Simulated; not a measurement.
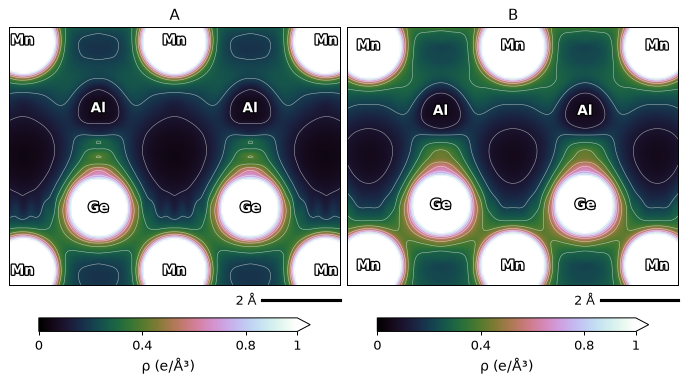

MnAlGe. The valence electron density of two cells that differ in size and shape, on the (100) plane of each (indices in the axes of the calculation cell), at one length scale and on one colour scale: A has 15.1 Å³ an atom and B 13.1.

Space group P4/nmm; spin-polarised.

All numbers below come from DFT PBEsol, scalar-relativistic, plane waves, PAW.

Core electrons are frozen (PAW), and the valence fields are smoothed inside the atomic spheres.

The larger cell:

```
Mn Al Ge
1.0
     3.91400    0.00000    0.00000
     0.00000    3.91400    0.00000
     0.00000    0.00000    5.93300
Mn Al Ge
2 2 2
Direct
  0.00000 0.00000 0.00000
  0.50000 0.50000 0.00000
  0.50000 0.00000 0.70680
  0.00000 0.50000 0.29320
  0.50000 0.00000 0.27352
  0.00000 0.50000 0.72648
```

The smaller cell: a = 3.720 Å, b = 3.720 Å, c = 5.673 Å, α = 90.00°, β = 90.00°, γ = 90.00°.

**What changes from the larger cell to the smaller?**

From the larger cell to the smaller, Mn–Al goes from 2.62 to 2.50 Å, and the density at its midpoint from 0.27 to 0.32 e/Å³; Mn–Ge goes from 2.54 to 2.43 Å, and the density at its midpoint from 0.35 to 0.42 e/Å³; Al–Ge goes from 2.57 to 2.43 Å, and the density at its midpoint from 0.4 to 0.44 e/Å³; the pressure goes from −6 to 16 GPa; the largest moment (Mn) goes from 1.9 to 1.6 μB.

Wall times with 6 atoms in the input: PBEsol fixed-volume relaxation, 5.2 min; PBEsol relaxation, 5.8 min. They ran on one thread of Arm Neoverse N1. Launch command: `dft run input.yaml --threads 1 --pin off --max-ram 2560MiB --backend cpu --events-out ev --progress --plain --runs-dir out`. The times give a sense of scale, and aren't a controlled comparison. The hosts were shared, and the program was a development build.
